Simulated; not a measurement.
BePd: several calculations on one system

### One mode

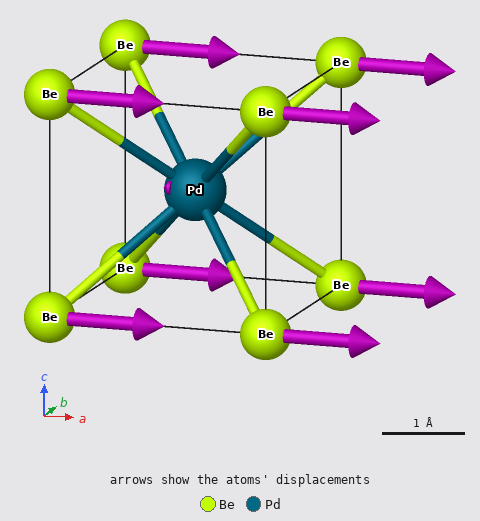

One vibrational mode of crystalline BePd at the zone centre. The purple arrows are the displacements of the atoms (eigenvector over the root of the mass), of arbitrary overall length and sign. A ball-and-stick model of the cell of the calculation, seen slightly off an axis.

Computed with an electronic-structure code, DFT PBEsol, scalar-relativistic, plane waves, PAW. (plane-wave cutoff 420 eV; k-point mesh 14 × 14 × 14; occupations fermi dirac; smearing width 0.15 eV; no spin polarisation)

The frequencies depend somewhat on the k-mesh and the smearing.

Q: Describe the mode and give its frequency.

A: This is the T₁u mode (triply degenerate; one member of the set is drawn) at 380 cm⁻¹, the only optical level, infrared-active by symmetry. The Be sublattice moves against the Pd sublattice, along a; the kinetic energy is shared as Be 92 %, Pd 8 %. The crystal is a metal, so free carriers screen the infrared response.

### One mode

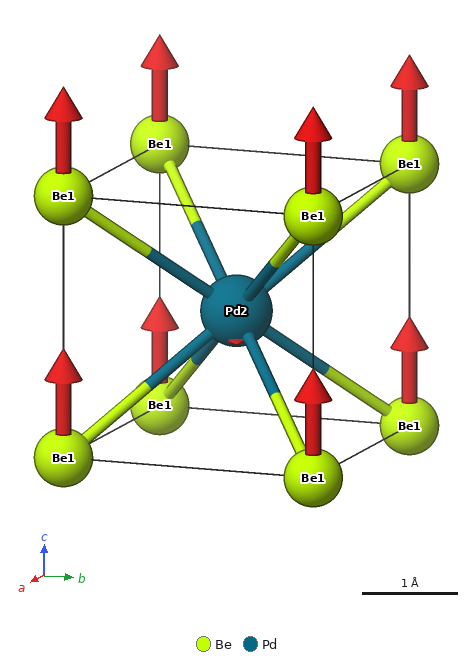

One vibrational mode of a crystal of BePd at 1.02 times its rest volume at the zone centre. The red arrows are the displacements of the atoms (eigenvector over the root of the mass), of arbitrary overall length and sign. The picture is a ball-and-stick view of the cell of the calculation, seen slightly off an axis.

Computed with an electronic-structure code, DFT PBEsol, scalar-relativistic, plane waves, PAW. (plane-wave cutoff 420 eV; k-point mesh 14 × 14 × 14; occupations fermi dirac; smearing width 0.15 eV; no spin polarisation)

The frequencies depend somewhat on the k-mesh and the smearing.

What mode is this, and where does it lie in the spectrum?

This is the T₁u mode (triply degenerate; one member of the set is drawn) at 364 cm⁻¹, the only optical level, infrared-active by symmetry. The Be sublattice moves against the Pd sublattice, along c; the kinetic energy is shared as Be 92 %, Pd 8 %. The crystal is a metal, so free carriers screen the infrared response.

### Softest mode

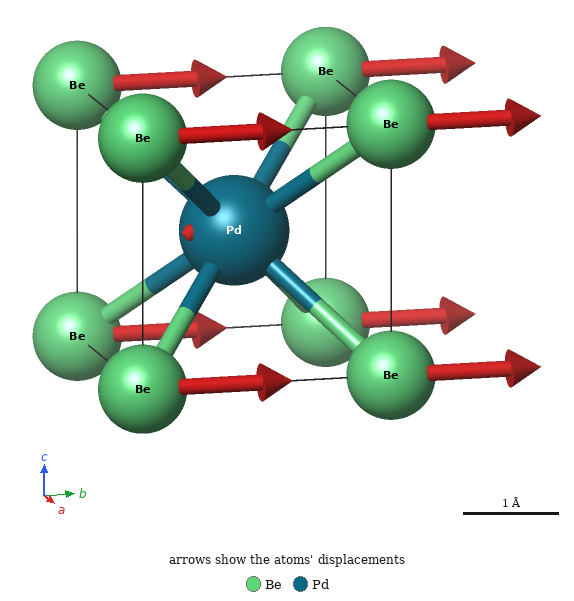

The lowest optical mode of a crystal of BePd relaxed at 25 GPa, space group Pm-3m (No. 221), at the zone centre. The red arrows are the displacements of the atoms (eigenvector over the root of the mass), of arbitrary overall length and sign. Style: ball-and-stick. Shown: the cell of the calculation, slightly off an axis.

The calculation used an electronic-structure code, DFT PBEsol, scalar-relativistic, plane waves, PAW.

Input
```yaml
crystal:
  lattice:
    - [2.7036591452, 0.0, 0.0]
    - [0.0, 2.7036591452, 0.0]
    - [0.0, 0.0, 2.7036591452]
  atoms:
    - { symbol: Be, position: [0.0, 0.0, 0.0] }
    - { symbol: Pd, position: [0.5, 0.5, 0.5] }
basis:
  ecutwfc: 420
kpoints:
  mp_grid: { grid: [16, 16, 16] }
hamiltonian:
  xc: pbesol
scf:
  occupations: { method: fermi_dirac, width: 0.15 }
output:
  eigenvalues: true
phonons:
  method: dfpt
  eigenvectors: true
```

Command:
```bash
dft run input.yaml --threads 1 --pin off --max-ram 3072MiB --backend cpu --events-out ev --progress --plain --runs-dir out
```

The frequencies depend somewhat on the k-mesh and the smearing.

Is this crystal at a minimum with respect to the drawn distortion?

Answer. Yes: this softest mode has a real frequency, and so have all others here. That speaks for this wave vector alone: the rest of the zone wasn't checked in this run. This is the T₁u mode (triply degenerate; one member of the set is drawn) at 465 cm⁻¹, the only optical level, infrared-active by symmetry. The Be sublattice moves against the Pd sublattice, along b; the kinetic energy is shared as Be 92 %, Pd 8 %. The crystal is a metal, so free carriers screen the infrared response.

### Softest mode

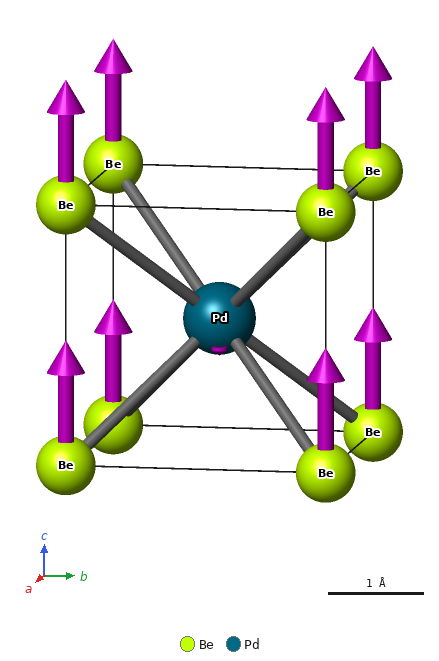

The lowest optical mode of crystalline BePd at 0.98 times its rest volume, space group Pm-3m (No. 221), at the zone centre. The purple arrows are the displacements of the atoms (eigenvector over the root of the mass), of arbitrary overall length and sign. Style: ball-and-stick. Shown: the cell of the calculation, slightly off an axis.

The calculation used an electronic-structure code, DFT PBEsol, scalar-relativistic, plane waves, PAW.

Input
```yaml
crystal:
  lattice:
    - [2.779824857, 0.0, 0.0]
    - [0.0, 2.779824857, 0.0]
    - [0.0, 0.0, 2.779824857]
  atoms:
    - { symbol: Be, position: [0.0, 0.0, 0.0] }
    - { symbol: Pd, position: [0.5, 0.5, 0.5] }
basis:
  ecutwfc: 420
kpoints:
  mp_grid: { grid: [14, 14, 14] }
hamiltonian:
  xc: pbesol
scf:
  occupations: { method: fermi_dirac, width: 0.15 }
output:
  eigenvalues: true
phonons:
  method: dfpt
  eigenvectors: true
```

Launched with:
```bash
dft run input.yaml --threads 1 --pin off --max-ram 3072MiB --backend cpu --events-out ev --progress --plain --runs-dir out
```

The frequencies depend somewhat on the k-mesh and the smearing.

**Is this crystal at a minimum with respect to the drawn distortion?**

Yes: this softest mode has a real frequency, and so have all others here. That speaks for this wave vector alone: the rest of the zone wasn't checked in this run. This is the T₁u mode (triply degenerate; one member of the set is drawn) at 396 cm⁻¹, the only optical level, infrared-active by symmetry. The Be sublattice moves against the Pd sublattice, along c; the kinetic energy is shared as Be 92 %, Pd 8 %. The crystal is a metal, so free carriers screen the infrared response.

Time and hardware: 4 timed runs behind this (PBEsol phonon) needed 24 to 32 s of wall time each, on one thread of Arm Neoverse V1. The hosts were shared, so the times are rough. The program was a development build.
